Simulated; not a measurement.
**Energy of TiSi2 along a strain of the cell**

System: TiSi2 (C2/c, 6 atoms in the cell).
Method: DFT PBE, scalar-relativistic, plane waves, PAW, no spin polarisation.

The 7 runs differ only in the geometry, by a strain of the cell at fixed fractional positions. Against run 4, the strain is εxx = −0.03 η, εxz = η and εzz = −0.03 η. The structure derives from a Materials Project entry.

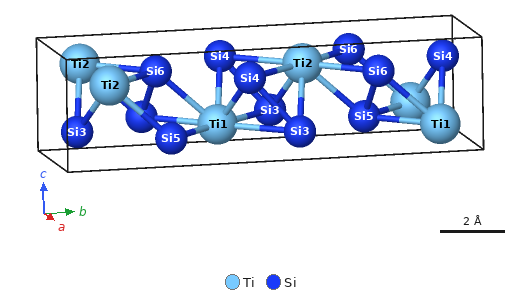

Figure 1. The structure of run 4 (ball-and-stick view of the cell 2 times as large as that of the calculation, set on its symmetry axes, seen slightly off an axis; atoms are numbered from 1 in the order of the input).

### Input of run 4
```yaml
crystal:
  lattice:
    - [1.7738039278, -6.7803428766, 0.0498438904]
    - [1.7738039278, 6.7803428766, 0.0498438904]
    - [0.1005761421, 0.0, 3.5792221395]
  atoms:
    - { symbol: Ti, position: [0.8968189481, 0.1031810519, 0.75] }
    - { symbol: Ti, position: [0.1031810519, 0.8968189481, 0.25] }
    - { symbol: Si, position: [0.5591475244, 0.4408524756, 0.75] }
    - { symbol: Si, position: [0.4408524756, 0.5591475244, 0.25] }
    - { symbol: Si, position: [0.2498281362, 0.7501718638, 0.75] }
    - { symbol: Si, position: [0.7501718638, 0.2498281362, 0.25] }
basis:
  ecutwfc: 420
kpoints:
  mp_grid: { grid: [14, 14, 14] }
hamiltonian:
  xc: pbe
scf:
  occupations: { method: gaussian, width: 0.15 }
output:
  forces: true
  stress: true
  eigenvalues: true
```

Command:
```bash
dft run input.yaml --threads 1 --pin off --max-ram 2560MiB --backend cpu --events-out ev --progress --plain --runs-dir out
```

Run 2 differs from it as follows:
```diff
-    - [1.7738039278, -6.7803428766, 0.0498438904]
-    - [1.7738039278, 6.7803428766, 0.0498438904]
-    - [0.1005761421, 0.0, 3.5792221395]
+    - [1.7738039278, -6.7803428766, -0.0665176473]
+    - [1.7738039278, 6.7803428766, -0.0665176473]
+    - [-0.1342208302, 0.0, 3.5792221395]
```

### Results, with one run withheld

```tsv
run	strain parameter η (%)	free energy per atom, from the lowest run given (meV)	pressure (GPa)
1	−10.3181	139.28	5.60
2	−6.5652	?	?
3	−1.8765	0.00	0.08
4	0.0000	17.00	0.77
5	1.8765	51.57	2.17
6	2.8172	75.86	3.13
7	3.7530	104.91	4.27
```

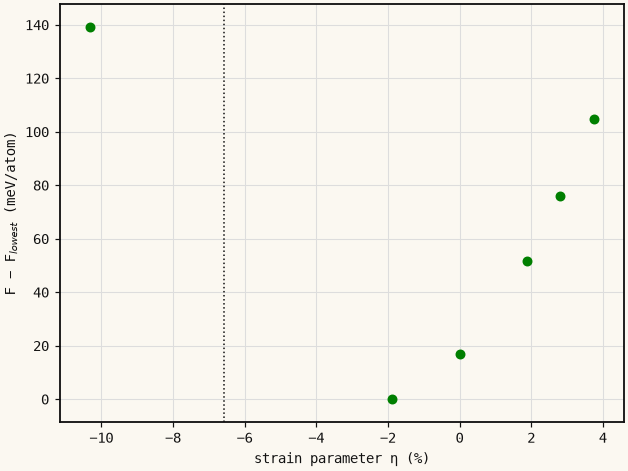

Figure 2. Free energy per atom of the runs given; the dotted line marks run 2.

Fit the runs given and predict run 2.

A cubic polynomial in the coordinate, fitted to the 6 runs given, misses them by at most 0.17 meV per atom. With x = η + 0.6246, it reads F = 9.2645 + 10.516 x + 2.5483 x² + 0.0082303 x³ (meV per atom). At run 2 it gives 35.00 meV per atom, and the run itself gives 32.08. The fit has its minimum at η = −2.7090 %.

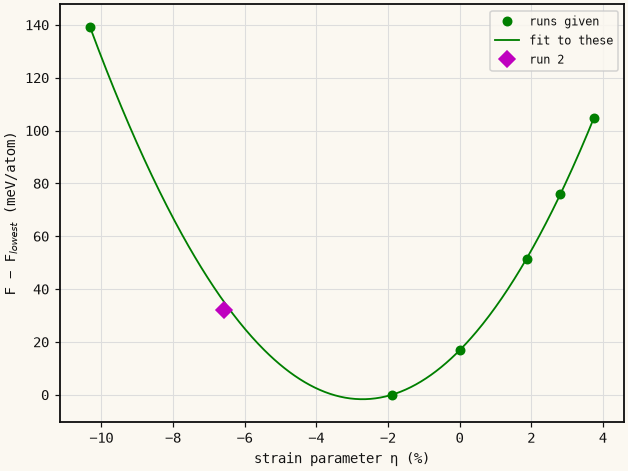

Figure 3. The fit and the withheld run.

### Output, shortened to warnings, some set-up lines, iterations and results (run 2)
```
Basis set: ecut = 420 eV, 1669 PW (Γ), exchange–correlation on 96×96×48 points (8 copies of the dense FFT grid, shifted against one another)
Symmetry: 4 space group operations
k-points: 744 of 2744
Initial density: superposition of atomic densities (neutral atoms: chi_scale 0, normalization atom), corrected by the library's trained network
[...]
SCF iter   1: F=—  HF=-7545.775709 eV  |F-HF|=—  |Δ(HF+E_count)|=         —  Δρ=5.92e-3  dr2=4.31e-2  ethr=1.77e-3  ⟨swp⟩=6.0  Hψ=94069  notcnv=0
SCF iter   2: F=—  HF=-7545.770640 eV  |F-HF|=—  |Δ(HF+E_count)|=   5.07e-3  Δρ=2.36e-3  dr2=6.70e-3  ethr=1.08e-4  ⟨swp⟩=1.2  Hψ=25538  notcnv=0  defer=2
SCF iter   3: F=—  HF=-7545.770131 eV  |F-HF|=—  |Δ(HF+E_count)|=   5.09e-4  Δρ=6.14e-4  dr2=5.16e-4  ethr=1.67e-5  ⟨swp⟩=2.0  Hψ=21549  notcnv=0  defer=2
SCF iter   4: F=—  HF=-7545.770101 eV  |F-HF|=—  |Δ(HF+E_count)|=   3.04e-5  Δρ=1.19e-4  dr2=2.14e-5  ethr=1.29e-6  ⟨swp⟩=2.1  Hψ=22715  notcnv=0  defer=2
SCF iter   5: F=—  HF=-7545.770198 eV  |F-HF|=—  |Δ(HF+E_count)|=   9.74e-5  Δρ=2.41e-5  dr2=8.25e-7  ethr=5.35e-8  ⟨swp⟩=2.0  Hψ=25062  notcnv=0  defer=2
SCF iter   6: F=-7545.770198 eV  HF=-7545.770198 eV  |F-HF|=2.57e-8  |Δ(HF+E_count)|=   1.50e-8  Δρ=5.56e-6  dr2=4.12e-8  ethr=2.50e-10  ⟨swp⟩=8.2  Hψ=86303  notcnv=0
SCF 1 converged in 6 iterations: F = -7545.770198 eV  dr2 = 4.12e-8
SCF converged after 6 iterations
Free energy (F): -7545.770198 eV
Harris-Foulkes:  -7545.770198 eV  (|F-HF|=2.57e-8)
Internal energy: -7545.750991 eV  (E = F + TS)
E sigma→0 (E₀):  -7545.760594 eV
Entropy (-TS):   -0.019208 eV (-3.201 meV/atom)
Fermi energy:    12.765087 eV
--- Per-component energies (eV) ---
  E_band       = -229.543307
  E_kinetic    = 719.705479
  E_local      = -2081.478911  (includes V_loc(G=0)·N_el)
  E_nonlocal   = 118.792805
  E_hartree    = 903.679992
  E_xc         = -423.008349
  E_vxc        = -440.875756  (∫ρ·V_xc dr)
  E_paw        = -4146.981363  (= ΣΔE_a)
  E_vpaw       = -353.041868  (= ΣTr[D̂ρ^β])
  E_aug_tail   = 0.000267  (compensation charges beyond the density's cutoff)
  E_ewald      = -2636.460912
  E_smearing   = -0.019208  (= −TS)
  E_closure    = -0.000000  (closes the sum)
  Σ components = -7545.770198   (vs F -7545.770198, Δ=0.00e0)
--- Forces (eV/Å), atoms counted from 1 ---
  atom   1  Ti     0.00000000     0.04757098     0.00000000
  atom   2  Ti     0.00000000    -0.04757098     0.00000000
  atom   3  Si     0.00000000     0.03801684     0.00000000
  atom   4  Si     0.00000000    -0.03801684     0.00000000
  atom   5  Si     0.00000000     0.01799828     0.00000000
  atom   6  Si     0.00000000    -0.01799828     0.00000000
  max |Σ_I F_I| component: 0.00e0 eV/Å
--- Stress (GPa, compression-positive) ---
        1.882274       0.000000      10.208145
        0.000000       0.097272       0.000000
       10.208145       0.000000       2.171013
  P = ⅓ Tr σ = 1.3835 GPa (13.835 kbar)
```

Timing: 7 timed runs behind this (PBE single point; inputs of 6 atoms) needed 36 to 39 s of wall time each (median 38 s), on one thread of AMD EPYC 9R45 (Zen 5). The hosts were shared with other jobs. The program was a development build.
